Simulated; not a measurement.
**Run report: C, geometry relaxation (part 2 of 2)**

The same run, continued: C (slab, 4 atoms in the cell); DFT PBE+D3(BJ), scalar-relativistic, plane waves, PAW, PAW set soft_1, no spin polarisation; cutoff 420 eV, 15×15×1 k-mesh, Gaussian smearing of 0.1 eV. The structure derives from an entry of the Crystallography Open Database. The input holds or restrains some coordinates.

Geometry of the input (Å; fractional positions):
```
2.4657  0.0000  0.0000
-1.2328  2.1353  0.0000
0.0000  0.0000  17.5001
C  0.6667  0.3333  0.2572
C  0.3333  0.6667  0.2571
C  0.6667  0.5000  0.4510
C  1.0000  0.1667  0.4511
```

The program's output, continued:
```
SCF iter   1: F=—  HF=-1004.219220 eV  |F-HF|=—  |Δ(HF+E_count)|=         —  Δρ=3.21e-4  dr2=8.03e-5  ethr=6.33e-6  p=0.000 e·Å  D=1.17e-5 V/Å  ΔV_dip=-0.00 eV  dr2_dipole=9.17e-8  V_vac-E_F(+/−)=4.27/4.27 eV  ⟨swp⟩=2.4  Hψ=4093  notcnv=0
efield: sawtooth ramp at fractional position 0.8341 (handed on by an earlier solve), width 0.0400; the density the first Hamiltonian is built on has a dipole p = 0.000 e·Å; the dipole correction subtracts the counter field D = 1.17e-5 V/Å, which shifts the + side's vacuum level by -0.00 eV against the − side's; the planar-averaged density in the ramp window peaks in size at 1.3e-7 e/Å³
preconditioner: auto → LDOS  [insulator: Δε(μ)=0.197 eV  Ē_g=14.939 eV  σ=0.100 eV  W_gap=0.84  n_scr=10 (ndim 8)  ℏωp=15.5 eV  f_vac=0.594  D(μ)=0.08/eV (n_scr^D=2)  ε∞_Penn≈2.1  β→1.0]
SCF iter   2: F=—  HF=-1004.219258 eV  |F-HF|=—  |Δ(HF+E_count)|=   3.84e-5  Δρ=2.18e-4  dr2=1.82e-4  ethr=5.02e-7  p=0.000 e·Å  D=3.05e-4 V/Å  ΔV_dip=-0.01 eV  dr2_dipole=8.83e-7  V_vac-E_F(+/−)=4.29/4.29 eV  ⟨swp⟩=2.4  Hψ=3302  notcnv=0
SCF iter   3: F=—  HF=-1004.219209 eV  |F-HF|=—  |Δ(HF+E_count)|=   4.94e-5  Δρ=3.33e-5  dr2=6.97e-6  ethr=5.02e-7  p=-0.000 e·Å  D=-7.98e-5 V/Å  ΔV_dip=0.00 eV  dr2_dipole=5.28e-8  V_vac-E_F(+/−)=4.27/4.27 eV  ⟨swp⟩=2.5  Hψ=2368  notcnv=0
SCF iter   4: F=—  HF=-1004.219206 eV  |F-HF|=—  |Δ(HF+E_count)|=   2.72e-6  Δρ=4.21e-6  dr2=6.29e-8  ethr=4.36e-8  p=-0.000 e·Å  D=-2.16e-5 V/Å  ΔV_dip=0.00 eV  dr2_dipole=1.41e-9  V_vac-E_F(+/−)=4.27/4.27 eV  ⟨swp⟩=2.5  Hψ=1884  notcnv=0
iter 5 did not close the SCF: its close was put off until two iterations running show no level that it waits for move by more than its bar (scf_convergence_deferred on its scf_iter line)
SCF iter   5: F=-1004.219206 eV  HF=-1004.219206 eV  |F-HF|=5.22e-9  |Δ(HF+E_count)|=   4.59e-9  Δρ=1.67e-6  dr2=5.66e-9  ethr=5.62e-11  p=0.000 e·Å  D=1.55e-5 V/Å  ΔV_dip=-0.00 eV  dr2_dipole=1.30e-9  V_vac-E_F(+/−)=4.27/4.27 eV  ⟨swp⟩=11.5  Hψ=10645  notcnv=0
iter 6 did not close the SCF: its close was put off until two iterations running show no level that it waits for move by more than its bar (scf_convergence_deferred on its scf_iter line)
SCF iter   6: F=-1004.219206 eV  HF=-1004.219206 eV  |F-HF|=7.31e-10  |Δ(HF+E_count)|=   1.03e-9  Δρ=4.02e-7  dr2=6.49e-10  ethr=3.54e-11  p=-0.000 e·Å  D=-3.55e-6 V/Å  ΔV_dip=0.00 eV  dr2_dipole=2.27e-10  V_vac-E_F(+/−)=4.27/4.27 eV  ⟨swp⟩=6.2  Hψ=8177  notcnv=0
SCF iter   7: F=-1004.219206 eV  HF=-1004.219206 eV  |F-HF|=1.03e-11  |Δ(HF+E_count)|=  2.98e-11  Δρ=1.11e-7  dr2=8.60e-12  ethr=4.06e-12  p=0.000 e·Å  D=3.22e-7 V/Å  ΔV_dip=-0.00 eV  dr2_dipole=4.77e-14  V_vac-E_F(+/−)=4.27/4.27 eV  ⟨swp⟩=5.9  Hψ=6949  notcnv=0
SCF 4 converged in 7 iterations: F = -1004.219206 eV  dr2 = 8.60e-12
relax step   4: F+E_penalty+E_count = -1004.21920586 eV  Δ(F+E_penalty+E_count) = -6.789e-6 eV  max|allowed force component| = 1.531e-3 eV/Å  Δτ_max = 0.0017 Å  (7 SCF iters, accepted)
SCF iter   1: F=—  HF=-1004.219811 eV  |F-HF|=—  |Δ(HF+E_count)|=         —  Δρ=1.54e-3  dr2=1.98e-3  ethr=8.14e-5  p=0.000 e·Å  D=3.26e-7 V/Å  ΔV_dip=-0.00 eV  dr2_dipole=5.93e-5  V_vac-E_F(+/−)=4.27/4.27 eV  ⟨swp⟩=2.0  Hψ=4507  notcnv=0
efield: sawtooth ramp at fractional position 0.8341 (handed on by an earlier solve), width 0.0400; the density the first Hamiltonian is built on has a dipole p = 0.000 e·Å; the dipole correction subtracts the counter field D = 3.26e-7 V/Å, which shifts the + side's vacuum level by -0.00 eV against the − side's; the planar-averaged density in the ramp window peaks in size at 2.1e-7 e/Å³
preconditioner: auto → LDOS  [insulator: Δε(μ)=0.201 eV  Ē_g=14.944 eV  σ=0.100 eV  W_gap=0.84  n_scr=10 (ndim 8)  ℏωp=15.5 eV  f_vac=0.595  D(μ)=0.07/eV (n_scr^D=2)  ε∞_Penn≈2.1  β→1.0]
SCF iter   2: F=—  HF=-1004.220473 eV  |F-HF|=—  |Δ(HF+E_count)|=   6.62e-4  Δρ=1.09e-3  dr2=4.46e-3  ethr=1.24e-5  p=0.004 e·Å  D=8.12e-3 V/Å  ΔV_dip=-0.14 eV  dr2_dipole=6.40e-4  V_vac-E_F(+/−)=4.14/4.29 eV  ⟨swp⟩=2.2  Hψ=3280  notcnv=0  recentre
SCF iter   3: F=—  HF=-1004.219247 eV  |F-HF|=—  |Δ(HF+E_count)|=   1.23e-3  Δρ=3.91e-4  dr2=1.81e-4  ethr=1.24e-5  p=-0.000 e·Å  D=-8.33e-4 V/Å  ΔV_dip=0.01 eV  dr2_dipole=2.18e-5  V_vac-E_F(+/−)=4.29/4.27 eV  ⟨swp⟩=2.6  Hψ=2464  notcnv=0
SCF iter   4: F=—  HF=-1004.219202 eV  |F-HF|=—  |Δ(HF+E_count)|=   4.43e-5  Δρ=5.12e-5  dr2=2.32e-6  ethr=1.13e-6  p=0.000 e·Å  D=6.71e-5 V/Å  ΔV_dip=-0.00 eV  dr2_dipole=2.77e-7  V_vac-E_F(+/−)=4.28/4.28 eV  ⟨swp⟩=2.0  Hψ=1835  notcnv=0
SCF iter   5: F=—  HF=-1004.219222 eV  |F-HF|=—  |Δ(HF+E_count)|=   1.92e-5  Δρ=1.44e-5  dr2=2.53e-7  ethr=1.45e-8  p=-0.000 e·Å  D=-1.01e-4 V/Å  ΔV_dip=0.00 eV  dr2_dipole=6.27e-8  V_vac-E_F(+/−)=4.28/4.27 eV  ⟨swp⟩=2.2  Hψ=2162  notcnv=0
SCF iter   6: F=—  HF=-1004.219222 eV  |F-HF|=—  |Δ(HF+E_count)|=   7.79e-9  Δρ=5.13e-6  dr2=2.96e-8  ethr=1.58e-9  p=0.000 e·Å  D=1.41e-5 V/Å  ΔV_dip=-0.00 eV  dr2_dipole=3.19e-9  V_vac-E_F(+/−)=4.27/4.28 eV  ⟨swp⟩=2.3  Hψ=2050  notcnv=0
iter 7 did not close the SCF: its close was put off until two iterations running show no level that it waits for move by more than its bar (scf_convergence_deferred on its scf_iter line)
SCF iter   7: F=-1004.219222 eV  HF=-1004.219222 eV  |F-HF|=5.72e-10  |Δ(HF+E_count)|=   2.76e-9  Δρ=1.58e-6  dr2=2.09e-9  ethr=5.62e-11  p=0.000 e·Å  D=3.37e-6 V/Å  ΔV_dip=-0.00 eV  dr2_dipole=2.18e-10  V_vac-E_F(+/−)=4.27/4.27 eV  ⟨swp⟩=10.5  Hψ=9835  notcnv=0
iter 8 did not close the SCF: its close was put off until two iterations running show no level that it waits for move by more than its bar (scf_convergence_deferred on its scf_iter line)
SCF iter   8: F=-1004.219222 eV  HF=-1004.219222 eV  |F-HF|=2.89e-11  |Δ(HF+E_count)|=  5.34e-10  Δρ=2.54e-7  dr2=7.64e-11  ethr=1.31e-11  p=0.000 e·Å  D=8.09e-7 V/Å  ΔV_dip=-0.00 eV  dr2_dipole=8.83e-12  V_vac-E_F(+/−)=4.27/4.27 eV  ⟨swp⟩=6.0  Hψ=7911  notcnv=0
SCF iter   9: F=-1004.219222 eV  HF=-1004.219222 eV  |F-HF|=5.00e-12  |Δ(HF+E_count)|=  2.05e-11  Δρ=4.53e-8  dr2=1.27e-12  ethr=1.00e-12  p=0.000 e·Å  D=1.04e-7 V/Å  ΔV_dip=-0.00 eV  dr2_dipole=5.59e-15  V_vac-E_F(+/−)=4.27/4.27 eV  ⟨swp⟩=4.9  Hψ=6912  notcnv=0
SCF 5 converged in 9 iterations: F = -1004.219222 eV  dr2 = 1.27e-12
relax step   5: F+E_penalty+E_count = -1004.21922153 eV  Δ(F+E_penalty+E_count) = -1.567e-5 eV  max|allowed force component| = 6.372e-4 eV/Å  Δτ_max = 0.0103 Å  (9 SCF iters, accepted)
```

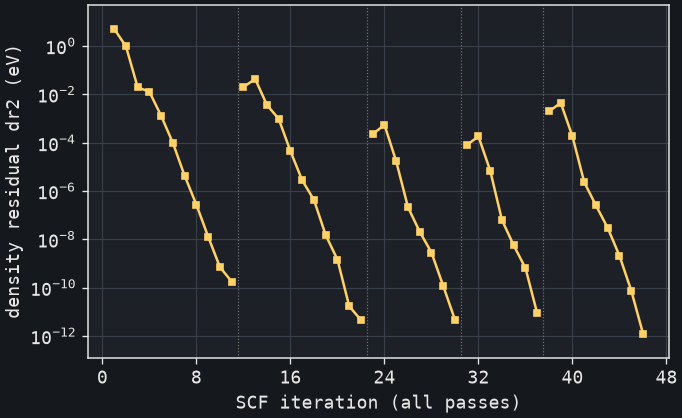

Fig. 1: Convergence of the self-consistent field: density residual dr2 against the SCF iteration. The dotted lines part the SCF passes of the relaxation: geometry steps, rejected trials and re-solves on a re-selected basis. The 5 passes take 7 to 11 iterations each, 46 in all.

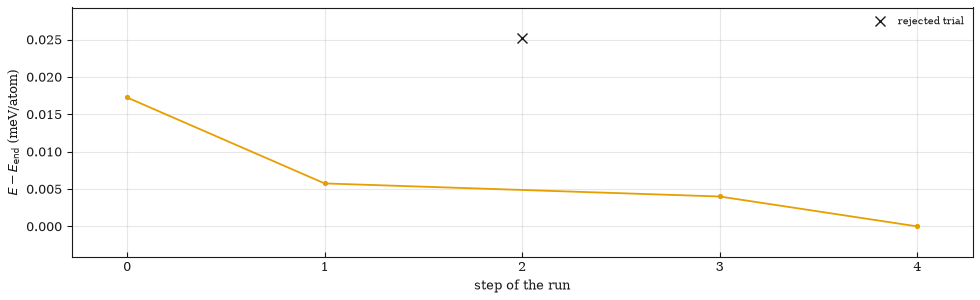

Fig. 2: Progress of the restrained relaxation, step by step (the first geometry is step 0 here and step 1 in the log).

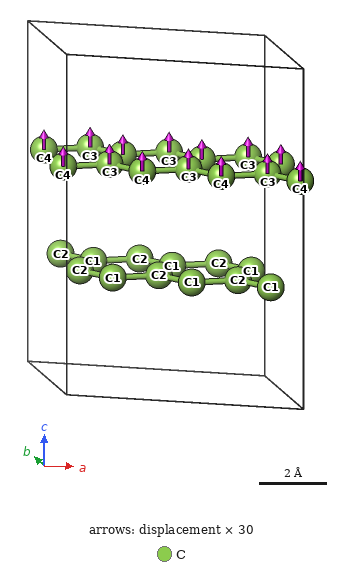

Fig. 3: The starting structure with the displacements as pink arrows, magnified 30 times (ball-and-stick view of the 3 × 2 repeat of the cell, with the vacuum cut short, seen slightly off an axis). The largest moves, 0.021 Å, are those of C3 and C4. The cell doesn't change. Over 4 geometry steps the energy falls by next to nothing (0.0 meV per atom). The largest force component goes from 0.0075 to 0.00064 eV/Å. The line search rejected the trial step at point 2 (counted from 0) and went back. (Atoms are counted from 1 in the order of the input.)

```
WARN: The output density's exchange-correlation potential varies sharply where the density is thin. Do not read a vacuum level from v_tot or v_xc, or from such a field of the output density. On a cell that repeats whose density bears no net charge and no dipole along the vacuum's axis use v_es (v_loc + v_h of the components); under efield.dipole_correction with no amplitude use v_es + v_field, which holds any external_charges[].barrier, or the levels of the report's work_function block, which leave it out; under a non-zero efield.amplitude the vacuum is tilted and has no level; on a cell that repeats and bears such a dipole with no correction it is tilted too, and efield.dipole_correction with no amplitude gives each side of its ramp a level where efield: is served; in a cell that repeats whose density bears a net charge (total_charge, or a fill off its count) it is curved and has none; of a slab under crystal.periodic whose density bears no net charge use v_es, which has a level on each side, short of where the two are joined; of another it falls or rises all the way out and has none; of a slab beside external_charges read slab_vacuum_level instead, which it has where they leave it neutral. The grid or the basis barely resolves most such structure, and the values can differ between equally converged runs; as a rule a tighter scf.convergence.dr2_threshold does not remove it. Where the density itself ripples (under the LDA too) a higher basis.ecutwfc lessens it. The files hold the spikes' plane waves up to the density's cutoff. Files: v_tot_of_output_density and the like, and their columns of v_z.tsv (output.write_potential); v_xc_of_output_density and the like, and their columns of v_comp_z.tsv (output.write_potential_components). Measured: with its Gaussian average of σ = 0.25 Å subtracted twice, the exchange-correlation potential is over 0.1 eV at 10 of the grid points where the equally averaged density (valence and model cores) is under 1e-3 e/Å³, and 0.157 eV at the most among them, at an averaged density of 2.5e-7 e/Å³. The input density's (outcome.potential() and, of a run that writes arrays, v_tot and v_xc) is over 0.1 eV, so measured, at 9 points of its own thin density, 0.161 eV at the most. See output.write_potential in the manual, Limitations
SCF converged after 9 iterations
Free energy (F): -1004.219222 eV
Harris-Foulkes:  -1004.219222 eV  (|F-HF|=5.00e-12)
Internal energy: -1004.218855 eV  (E = F + TS)
E sigma→0 (E₀):  -1004.219038 eV
Entropy (-TS):   -0.000367 eV (-0.092 meV/atom)
Fermi energy:    0.053685 eV
Dipole field:    D = 0.000000 V/Å  (p = 0.000000 e·Å, saw-weighted, corrected)
Work function:   Φ+ = 4.2748 eV   Φ− = 4.2749 eV
Levels:          The Fermi level and band energies are counted from a zero that moves with the ramp; work functions are not
--- Per-component energies (eV) ---
  E_band       = -145.343893
  E_kinetic    = 353.977838
  E_local      = -6031.252393  (includes V_loc(G=0)·N_el)
  E_nonlocal   = 93.741672
  E_hartree    = 2850.399603
  E_xc         = -187.794427
  E_vxc        = -231.251052  (∫ρ·V_xc dr)
  E_paw        = -400.389097  (= ΣΔE_a)
  E_vpaw       = -31.359232  (= ΣTr[D̂ρ^β])
  E_aug_tail   = 0.000065  (compensation charges beyond the density's cutoff)
  E_efield     = 0.000000  (sawtooth field / dipole correction)
  E_vefield    = -0.000000  (∫n·V_field dr)
  E_ewald      = 2317.571730
  E_disp       = -0.473846  (pairwise vdW)
  E_smearing   = -0.000367  (= −TS)
  E_closure    = 0.000000  (closes the sum)
  Σ components = -1004.219222   (vs F -1004.219222, Δ=0.00e0)
--- Forces (eV/Å), atoms counted from 1 ---
  atom   1  C     -0.00353106     0.00327383    -0.00063719
  atom   2  C     -0.00361751     0.00103706     0.00065985
  atom   3  C      0.00353048    -0.00327315     0.00012964
  atom   4  C      0.00361809    -0.00103775    -0.00015175
  max |Σ_I F_I| component: 5.39e-7 eV/Å
--- Band table (eV; the first three rows and the last of 113) ---
  k-point 0: bands = ["-19.5281", "-19.3966", "-7.9969", "-7.1053", "-2.9785", "-2.9737", "-2.9722", "-2.9667", "3.4512", "3.9071", "4.8137", "6.5759"]
  k-point 1: bands = ["-19.4228", "-19.2921", "-7.8696", "-6.9816", "-3.4026", "-3.3936", "-3.2015", "-3.1889", "3.5928", "4.0498", "4.9568", "6.7175"]
  k-point 2: bands = ["-19.1074", "-18.9793", "-7.4897", "-6.6127", "-4.5369", "-4.5169", "-3.7669", "-3.7521", "4.0174", "4.4774", "5.3859", "7.1411"]
  k-point 112: bands = ["-15.1541", "-15.0601", "-12.0435", "-11.9715", "-6.6123", "-6.5920", "-3.0795", "-2.5122", "2.2386", "2.7048", "7.9127", "8.0024"]
--- Relaxed structure (5 steps of the walk, 4 accepted, 0 SCFs on fresh bases) ---
  F+E_penalty+E_count = -1004.21922153 eV   max|allowed force component| = 6.372e-4 eV/Å
  atoms:
    - { symbol: C, position: [0.6666666667, 0.33333333330000003, 0.25716198696194226] }
    - { symbol: C, position: [0.33333333330000003, 0.6666666667, 0.25714188160000007] }
    - { symbol: C, position: [0.6666666667, 0.5, 0.4522372771589655] }
    - { symbol: C, position: [1.0, 0.1666666667, 0.4522556514214663] }
```

Trajectory as extended XYZ (Å, eV, eV/Å), 5 frames, from step=1 to step=5:
```
4
Lattice="2.4657 0.0000 0.0000 -1.2328 2.1353 0.0000 0.0000 0.0000 17.5001" Properties=species:S:1:pos:R:3:forces:R:3 step=1 energy=-1004.21915
C     1.2328    0.7118    4.5005   -0.0038   0.0035  -0.0053
C     0.0000    1.4235    4.5000   -0.0039   0.0012  -0.0012
C     1.0274    1.0677    7.8931    0.0038  -0.0035   0.0075
C     2.2602    0.3559    7.8937    0.0039  -0.0012  -0.0009
4
Lattice="2.4657 0.0000 0.0000 -1.2328 2.1353 0.0000 0.0000 0.0000 17.5001" Properties=species:S:1:pos:R:3:forces:R:3 step=2 energy=-1004.21920
C     1.2328    0.7118    4.5000   -0.0034   0.0031   0.0063
C     0.0000    1.4235    4.5000   -0.0035   0.0010  -0.0027
C     1.0274    1.0677    7.9262    0.0034  -0.0031  -0.0026
C     2.2602    0.3559    7.9264    0.0034  -0.0010  -0.0009
4
Lattice="2.4657 0.0000 0.0000 -1.2328 2.1353 0.0000 0.0000 0.0000 17.5001" Properties=species:S:1:pos:R:3:forces:R:3 step=3 energy=-1004.21912 accepted=F
C     1.2328    0.7118    4.5036   -0.0035   0.0032  -0.0535
C     0.0000    1.4235    4.5000   -0.0035   0.0010   0.0558
C     1.0274    1.0677    7.9230    0.0034  -0.0032   0.0078
C     2.2602    0.3559    7.9239    0.0036  -0.0011  -0.0101
4
Lattice="2.4657 0.0000 0.0000 -1.2328 2.1353 0.0000 0.0000 0.0000 17.5001" Properties=species:S:1:pos:R:3:forces:R:3 step=4 energy=-1004.21921
C     1.2328    0.7118    4.5004   -0.0034   0.0032   0.0003
C     0.0000    1.4235    4.5000   -0.0035   0.0010   0.0028
C     1.0274    1.0677    7.9244    0.0034  -0.0032  -0.0015
C     2.2602    0.3559    7.9247    0.0035  -0.0010  -0.0015
4
Lattice="2.4657 0.0000 0.0000 -1.2328 2.1353 0.0000 0.0000 0.0000 17.5001" Properties=species:S:1:pos:R:3:forces:R:3 step=5 energy=-1004.21922
C     1.2328    0.7118    4.5004   -0.0035   0.0033  -0.0006
C     0.0000    1.4235    4.5000   -0.0036   0.0010   0.0007
C     1.0274    1.0677    7.9142    0.0035  -0.0033   0.0001
C     2.2602    0.3559    7.9145    0.0036  -0.0010  -0.0002
```

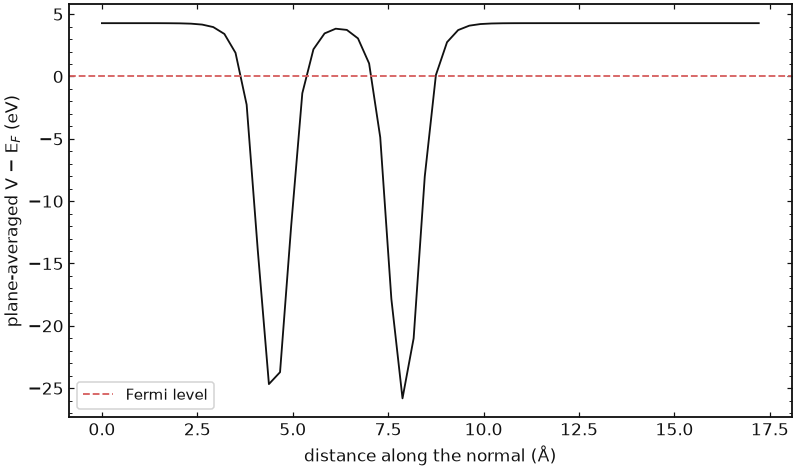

Fig. 4: Plane average of the electrostatic potential energy of an electron across the cell, from the Fermi level. The vacuum level lies 4.27 eV above the Fermi level.

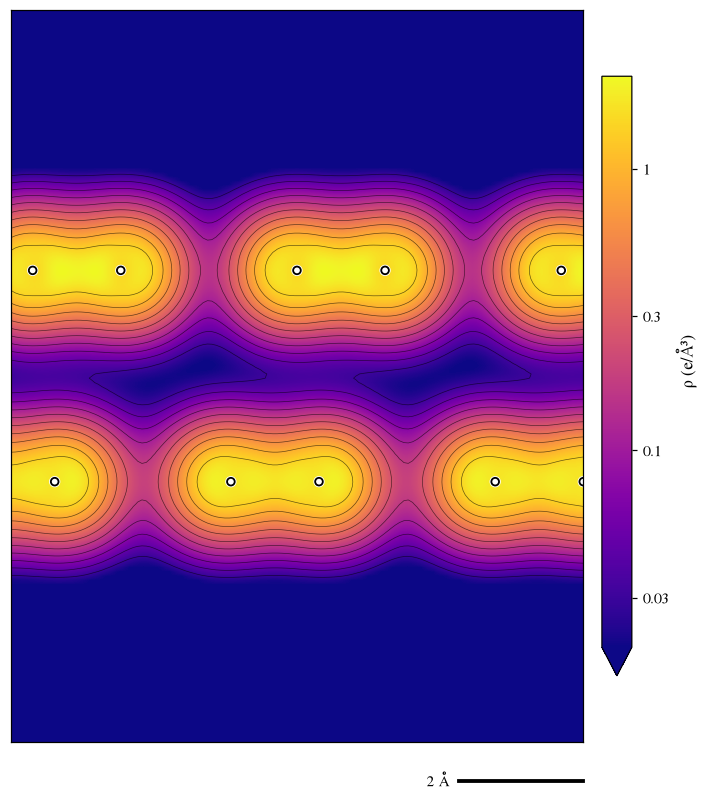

Fig. 5: Valence charge density (pseudo) on the (110) plane of the calculation cell, a cut from vacuum to vacuum. Circles mark the nuclei in the plane (C). C–C (1.42 Å): ρ is about 2 e/Å³ halfway, a local maximum along the line. The density dies away to nearly zero in the vacuum. In a PAW calculation such maps are meaningful between the atoms, not at the nuclei.

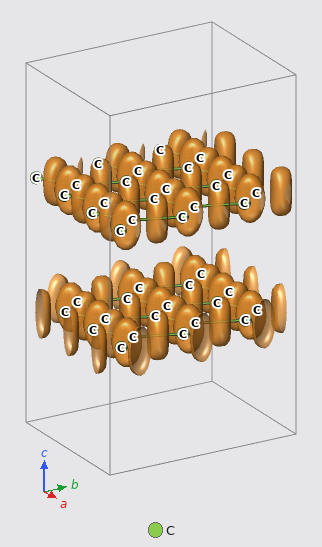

Fig. 6: Isosurface of the electron localisation function at 0.8 (orange), seen slightly off an axis. Only the valence region is drawn (cores and ρ < 0.01 e/Å³ removed). Sticks mark near contacts. Values along some short contacts: C–C (1.42 Å): the ELF peaks at about 0.95 between the atoms, as expected for localised, shared-pair bonding.

Results in brief:

```tsv
quantity	value
outcome	converged under the restraints of the input
electrons treated	16
free energy	−1004.2192 eV
vacuum level above the Fermi level, top face	4.27 eV
vacuum level above the Fermi level, bottom face	4.27 eV
Fermi energy	0.054 eV
gap on the k-point mesh	0.20 eV
final volume	92.14 Å³
vacuum level above the Fermi level (upper face)	4.27 eV
largest force (length of the vector) at the end, held atoms and coordinates included	0.005 eV/Å
wall time	65 s
peak memory	0.48 GiB
```

Remarks:

The program warns: the exchange-correlation potential is rough where the density is thin.
